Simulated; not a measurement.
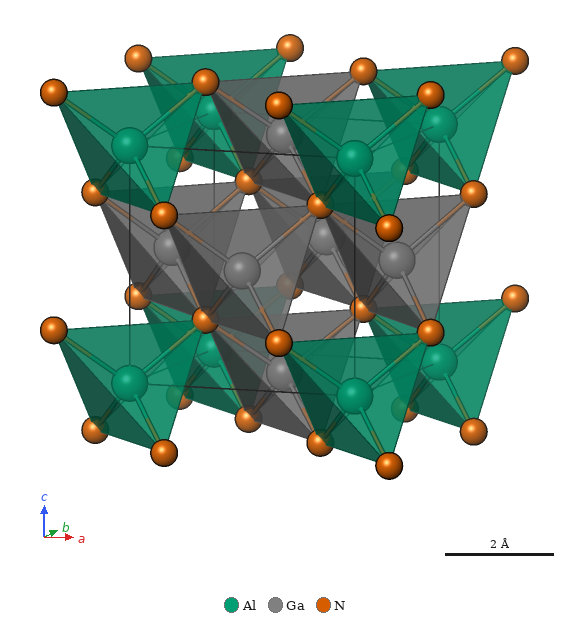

Figure 1. The structure (polyhedral view of the cell of the calculation, seen slightly off an axis; polyhedra are completed across the faces of the cell). An atom can appear more than once, as a periodic image.

**Run report: AlGa3N4, single-point calculation**

AlGa3N4 (P-43m, 8 atoms in the cell), computed with DFT PBEsol, scalar-relativistic, plane waves, PAW, no spin polarisation.

The structure derives from a Materials Project entry.

The input:
```yaml
crystal:
  lattice:
    - [4.4676279261, 0.0, 0.0]
    - [0.0, 4.4676279261, 0.0]
    - [0.0, 0.0, 4.4676279261]
  atoms:
    - { symbol: Al, position: [0.0, 0.0, 0.0] }
    - { symbol: Ga, position: [0.5, 0.5, 0.0] }
    - { symbol: Ga, position: [0.5, 0.0, 0.5] }
    - { symbol: Ga, position: [0.0, 0.5, 0.5] }
    - { symbol: "N", position: [0.755030922, 0.755030922, 0.244969078] }
    - { symbol: "N", position: [0.755030922, 0.244969078, 0.755030922] }
    - { symbol: "N", position: [0.244969078, 0.755030922, 0.755030922] }
    - { symbol: "N", position: [0.244969078, 0.244969078, 0.244969078] }
basis:
  ecutwfc: 420
kpoints:
  mp_grid: { grid: [6, 6, 6] }
hamiltonian:
  xc: pbesol
scf:
  occupations: { method: gaussian, width: 0.05 }
output:
  forces: true
  stress: true
  eigenvalues: true
  write_density: true
  write_potential: true
  elf: true
  volumetric_format: npy
```

Launch command:
```bash
dft run input.yaml --threads 2 --pin off --max-ram 5120MiB --backend cpu --events-out ev --progress --plain --runs-dir out
```

The program's output:
```
Engine: dft, x86_64-unknown-linux-gnu
Pseudopotentials: kind: paw
Pseudopotential: Al, paw, valence charge 3, recommended cutoff 420 eV (normal), Al.paw
Pseudopotential: Ga, paw, valence charge 13, recommended cutoff 420 eV (normal), Ga.paw
Pseudopotential: N, paw, valence charge 5, recommended cutoff 420 eV (normal), N.paw
Functional definition: PBEsol
  exchange = pbesol_x
  correlation = pbesol_c
Crystal: 8 atoms, lattice volume = 89.173 Å³
Basis set: ecut = 420 eV, 1743 PW (Γ), exchange–correlation on 60×60×60 points (8 copies of the dense FFT grid, shifted against one another)
Bands: 39, of which v1, the nominal top of the filled ones, is band 31 counted from 1 (30 counted from 0)
Symmetry: 24 space group operations
Space group: P-43m (ITA 215), of the structure as read, at distance tolerance 4.5e-5 Å
k-points: 20 of 216 (time reversal used)
Non-local potential: Al, projectors of the file, l = 0: 2, l = 1: 2, l = 2: 1
Non-local potential: Ga, projectors of the file, l = 0: 2, l = 1: 2, l = 2: 3, l = 3: 1
Non-local potential: N, projectors of the file, l = 0: 2, l = 1: 2, l = 2: 1
PAW form: soft (Blöchl's): semilocal exchange-correlation on the pseudo side does not see the compensation charge
PAW frozen core: Al, regenerated for the run's functional, and the local potential with it (the file was generated under x = pbe(κ = 0.804, μ = 0.2195149727645171), c = pbe(β = 0.06672455060314922))
PAW frozen core: Ga, regenerated for the run's functional, and the local potential with it (the file was generated under x = pbe(κ = 0.804, μ = 0.2195149727645171), c = pbe(β = 0.06672455060314922))
PAW frozen core: N, regenerated for the run's functional, and the local potential with it (the file was generated under x = pbe(κ = 0.804, μ = 0.2195149727645171), c = pbe(β = 0.06672455060314922))
PAW one-centre angular grid: Al, 110 points (default); XC on 64 Gauss nodes
PAW one-centre angular grid: Ga, 590 points (default); XC on 64 Gauss nodes
PAW one-centre angular grid: N, 110 points (default); XC on 64 Gauss nodes
Initial density: superposition of atomic densities (neutral atoms: chi_scale 0, normalization atom), corrected by the library's trained network
Initial wavefunctions: pseudopotential atomic-orbital guess
Functional: x = pbesol(κ = 0.804, μ = 0.12345679012345678), c = pbesol(β = 0.046)
SCF iter   1: F=—  HF=-13274.444898 eV  |F-HF|=—  |Δ(HF+E_count)|=         —  Δρ=1.18e-2  dr2=1.23e-1  ethr=1.77e-3  ⟨swp⟩=6.8  Hψ=3105  notcnv=0
preconditioner: auto → Resta (q_TF=auto, 2.568 Å⁻¹)  ε∞=4.7  [insulator: Δε(μ)=2.204 eV  Ē_g=16.092 eV  σ=0.050 eV  W_gap=1.00  n_scr=26 (ndim 8)  ℏωp=31.0 eV  f_vac=0.000  D(μ)=0.00/eV (n_scr^D=0)  ε∞_Penn≈4.7]
SCF iter   2: F=—  HF=-13274.409911 eV  |F-HF|=—  |Δ(HF+E_count)|=   3.50e-2  Δρ=1.81e-3  dr2=2.90e-3  ethr=1.99e-4  ⟨swp⟩=2.0  Hψ=1210  notcnv=0  defer=67
SCF iter   3: F=—  HF=-13274.409467 eV  |F-HF|=—  |Δ(HF+E_count)|=   4.44e-4  Δρ=8.65e-4  dr2=5.78e-4  ethr=4.67e-6  ⟨swp⟩=2.7  Hψ=1296  notcnv=0  defer=67
SCF iter   4: F=—  HF=-13274.409460 eV  |F-HF|=—  |Δ(HF+E_count)|=   6.27e-6  Δρ=2.06e-4  dr2=3.65e-5  ethr=9.32e-7  ⟨swp⟩=3.0  Hψ=1505  notcnv=0  defer=67
SCF iter   5: F=—  HF=-13274.409363 eV  |F-HF|=—  |Δ(HF+E_count)|=   9.75e-5  Δρ=1.11e-4  dr2=6.73e-6  ethr=5.89e-8  ⟨swp⟩=2.0  Hψ=1328  notcnv=0  defer=67
SCF iter   6: F=-13274.409367 eV  HF=-13274.409367 eV  |F-HF|=3.84e-8  |Δ(HF+E_count)|=   3.62e-6  Δρ=1.19e-5  dr2=9.36e-8  ethr=1.61e-10  ⟨swp⟩=11.3  Hψ=5530  notcnv=0
SCF 1 converged in 6 iterations: F = -13274.409367 eV  dr2 = 9.36e-8
  greatest PAW one-centre occupation: 0.995 electrons in one spin orbital (limit 2), on the Ga atom at site 1 (counted from 0), in its partial waves of l = 2
```

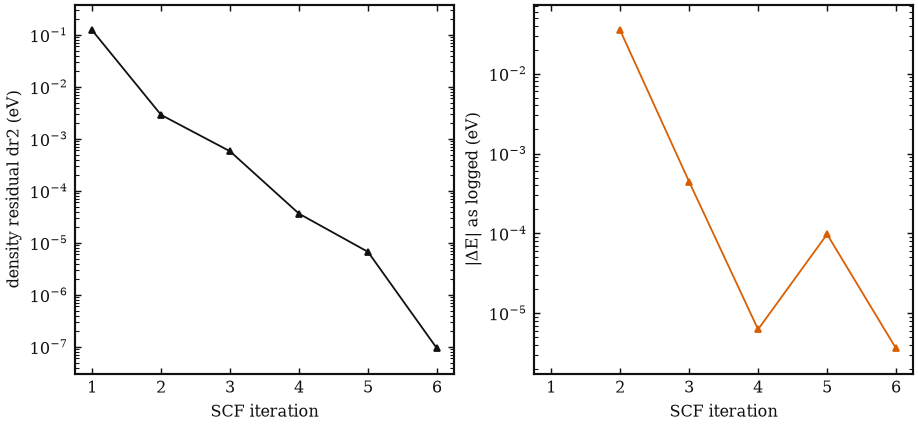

Figure 2. Convergence of the self-consistent field: density residual dr2 and size of the energy change against the SCF iteration. The residual falls at every step.

```
SCF converged after 6 iterations
Free energy (F): -13274.409367 eV
Harris-Foulkes:  -13274.409367 eV  (|F-HF|=3.84e-8)
Internal energy: -13274.409367 eV  (E = F + TS)
E sigma→0 (E₀):  -13274.409367 eV
Fermi energy:    10.051052 eV
--- Per-component energies (eV) ---
  E_band       = -19.290526
  E_kinetic    = 898.550916
  E_local      = -6510.067450  (includes V_loc(G=0)·N_el)
  E_nonlocal   = 1482.086136
  E_hartree    = 2976.730428
  E_xc         = -483.703572
  E_vxc        = -508.976531  (∫ρ·V_xc dr)
  E_paw        = -6805.492974  (= ΣΔE_a)
  E_vpaw       = -1334.338074  (= ΣTr[D̂ρ^β])
  E_aug_tail   = 0.000173  (compensation charges beyond the density's cutoff)
  E_ewald      = -4835.233491
  E_core_change = 2.720468  (= ΣΔE_core)
  E_smearing   = -0.000000  (= −TS)
  E_closure    = -0.000000  (closes the sum)
  Σ components = -13274.409367   (vs F -13274.409367, Δ=0.00e0)
--- Forces (eV/Å), atoms counted from 1 ---
  atom   1  Al    -0.00000000     0.00000000    -0.00000000
  atom   2  Ga    -0.00000000     0.00000000    -0.00000000
  atom   3  Ga    -0.00000000     0.00000000     0.00000000
  atom   4  Ga    -0.00000000     0.00000000    -0.00000000
  atom   5  N     -0.00002274    -0.00002274     0.00002274
  atom   6  N     -0.00002274     0.00002274    -0.00002274
  atom   7  N      0.00002274    -0.00002274    -0.00002274
  atom   8  N      0.00002274     0.00002274     0.00002274
  max |Σ_I F_I| component: 2.43e-17 eV/Å
--- Stress (GPa, compression-positive) ---
       -0.012065      -0.000000       0.000000
        0.000000      -0.012065      -0.000000
        0.000000      -0.000000      -0.012065
  P = ⅓ Tr σ = -0.0121 GPa (-0.121 kbar)
--- Band table (eV; the first three rows and the last of 20) ---
  k-point 0: bands = ["-6.7741", "-5.5223", "-5.5223", "-5.5223", "-4.2871", "-4.2664", "-4.2664", "-4.2664", "-4.1868", "-4.1868", "-4.0511", "-4.0511", "-4.0511", "-4.0124", "-4.0124", "-3.9527", "-2.5341", "-2.5341", "-2.5341", "2.8195", "2.8195", "3.6215", "6.4241", "6.4241", "6.4241", "6.4302", "6.4302", "6.4302", "8.9056", "8.9056", "8.9056", "11.1953", "12.2385", "12.2385", "12.2385", "15.3496", "15.3496", "17.2890", "19.6661"]
  k-point 1: bands = ["-6.6623", "-5.5569", "-5.5237", "-5.5237", "-4.2823", "-4.2633", "-4.2633", "-4.2409", "-4.1814", "-4.1735", "-4.0817", "-4.0817", "-4.0500", "-4.0243", "-4.0122", "-3.9621", "-2.8284", "-2.4756", "-2.4756", "2.9355", "3.1164", "3.8160", "6.1139", "6.1473", "6.1473", "6.2075", "6.5686", "6.5686", "8.1771", "8.7175", "8.7175", "11.9451", "12.5533", "12.8276", "12.8276", "15.5709", "15.8418", "17.5651", "19.1291"]
  k-point 2: bands = ["-6.3627", "-5.6879", "-5.5266", "-5.5266", "-4.2512", "-4.2485", "-4.2485", "-4.1969", "-4.1482", "-4.1475", "-4.1475", "-4.1433", "-4.0446", "-4.0425", "-4.0130", "-3.9862", "-3.4169", "-2.3604", "-2.3604", "3.2364", "3.5804", "4.5045", "5.4654", "5.6746", "5.6746", "5.7376", "6.9610", "6.9610", "6.9741", "8.2182", "8.2182", "13.1065", "13.3427", "14.1606", "14.1606", "16.0467", "16.9202", "17.5902", "18.7193"]
  k-point 19: bands = ["-5.8586", "-5.6620", "-5.6620", "-5.6620", "-4.2755", "-4.2755", "-4.2755", "-4.2020", "-4.2020", "-4.0863", "-4.0863", "-4.0863", "-3.9853", "-3.9853", "-3.9853", "-3.0816", "-3.0816", "-3.0816", "-2.6140", "1.9600", "1.9600", "1.9600", "2.5771", "7.9082", "7.9082", "7.9082", "8.1515", "8.1515", "8.2210", "8.2210", "8.2210", "13.8253", "13.8253", "13.8253", "15.0864", "17.8156", "17.8156", "17.8156", "18.2094"]
```

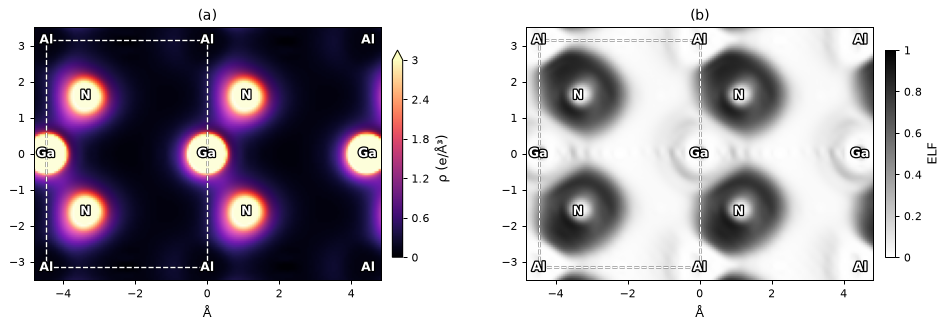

Figure 3. (a) valence pseudo-density; (b) electron localisation function on the (11̄0) plane of the conventional cell. Ga–N (1.95 Å): ρ at the midpoint is about 0.74 e/Å³; the ELF is about 0.45 at the midpoint. The density dies away to nearly zero in the voids. The strong features right at Ga lie inside the PAW spheres (semicore, d or f shells) and say nothing about bonding. The plotted fields are those of the smooth pseudo-waves, so they aren't physical inside the PAW spheres.

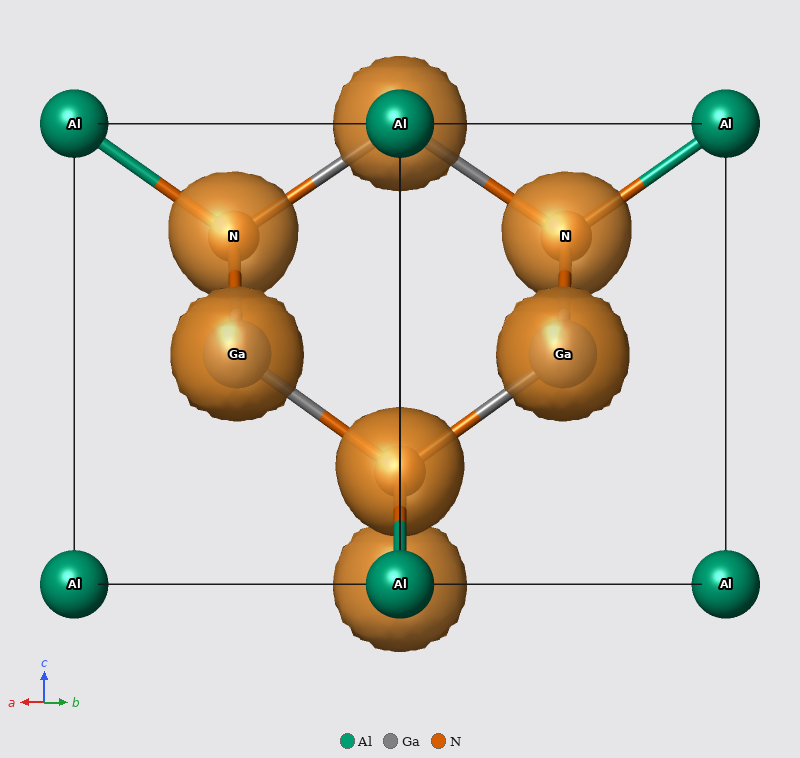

Figure 4. Isosurface of the valence pseudo-density at 1.5 e/Å³ (orange), seen along [110]. Sticks mark near contacts. The outline is the cell set on symmetry axes. At this value the density breaks into separate islands; it holds about 55 % of the electrons treated as valence (semicore included). It is pinched off along the Al–N (1.90 Å) and Ga–N (1.95 Å) contacts. On the grid the lowest density along these lines, outside the cores, is 0.57 e/Å³ (Al–N, 1.90 Å) and 0.73 e/Å³ (Ga–N, 1.95 Å).

Summary:

| quantity | value |
| --- | --- |
| outcome | converged |
| space group (tolerance 0.01 Å) | P-43m (215) |
| electrons treated | 62 |
| free energy | −13274.4094 eV |
| Fermi energy | 10.051 eV |
| gap on the k-point mesh | 2.29 eV |
| pressure | −0.01 GPa |
| largest force (length of the vector) | under 0.001 eV/Å |
| hardware | 2 threads of Intel Xeon @ 2.50GHz (Skylake/Cascade Lake), 189 GiB of memory available, shared host |
| wall time | 8.9 s (CPU time 17 s) |
| peak memory | 0.38 GiB |
